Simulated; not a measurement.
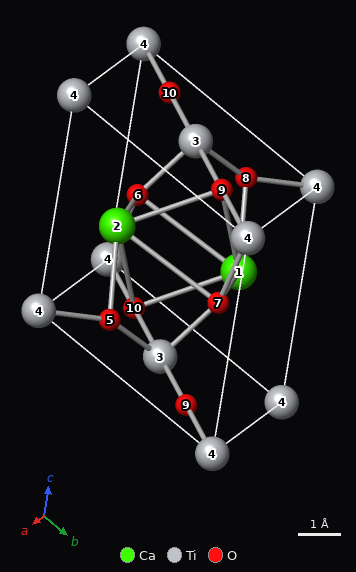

This is the input geometry for a relaxation of a crystal of CaTiO3 (set up in I4/mcm). Style: ball-and-stick. Shown: the cell of the calculation, slightly off an axis.

The calculation used DFT PBEsol+U, scalar-relativistic, plane waves, PAW.

Input file:
```yaml
crystal:
  lattice:
    - [-2.68573015, 2.68573015, 3.89611961]
    - [2.68573015, -2.68573015, 3.89611961]
    - [2.68573015, 2.68573015, -3.89611961]
  atoms:
    - { symbol: Ca, position: [0.25, 0.75, 0.5] }
    - { symbol: Ca, position: [0.75, 0.25, 0.5] }
    - { symbol: Ti, position: [0.5, 0.5, 0.0] }
    - { symbol: Ti, position: [0.0, 0.0, 0.0] }
    - { symbol: O, position: [0.80869676, 0.30869676, 0.11739352] }
    - { symbol: O, position: [0.30869676, 0.19130324, 0.5] }
    - { symbol: O, position: [0.69130324, 0.80869676, 0.5] }
    - { symbol: O, position: [0.19130324, 0.69130324, 0.88260648] }
    - { symbol: O, position: [0.75, 0.75, 0.0] }
    - { symbol: O, position: [0.25, 0.25, 0.0] }
basis:
  ecutwfc: 420
kpoints:
  mp_grid: { grid: [6, 6, 6] }
hamiltonian:
  xc: pbesol
  hubbard: { sites: [{ species: Ti, l: d, u_eff: 5.0 }] }
scf:
  occupations: { method: gaussian, width: 0.02 }
output:
  forces: true
  stress: true
  eigenvalues: true
  write_density: true
  write_potential: true
  elf: true
  volumetric_format: npy
relax:
  adjacent_minimum: "off"
  f_tol: 0.005
  max_steps: 80
  cell: { stress_tol: 0.05 }
```

Run as
```bash
dft run input.yaml --threads 8 --pin off --max-ram 16384MiB --backend cpu --events-out ev --progress --plain --runs-dir out
```

### Predict the outcome.

Over 4 accepted moves (5 points after the start) the energy falls by 0.8 meV per atom. The largest force component goes from 0.088 to under 0.0001 eV/Å. The pressure goes from −0.62 to −0.04 GPa. At 1 point the geometry stayed and the basis and grid were re-selected for the new cell (energy shift of 0.2 meV per atom at most each time). The largest moves relative to the cell, 0.028 Å, are those of O5, O6, O7 and O8. O7 goes along [−1 1 0]. Ca and Ti stay in place. The drawn cell changes as follows: a = b = c 5.441 → 5.433 Å (−0.1 %); the volume changes by −0.5 %. Some distances before and after: Ca1–O5 2.430 → 2.410 Å, Ca1–O5 (another image) 3.049 → 3.065 Å, Ca1–O10 2.686 → 2.679 Å, Ca1–Ti3 3.318 → 3.312 Å. The space group stays I4/mcm (No. 140). The run took 13 s on 8 threads of Arm Neoverse V2, with other jobs on the host, peak memory 0.75 GiB.
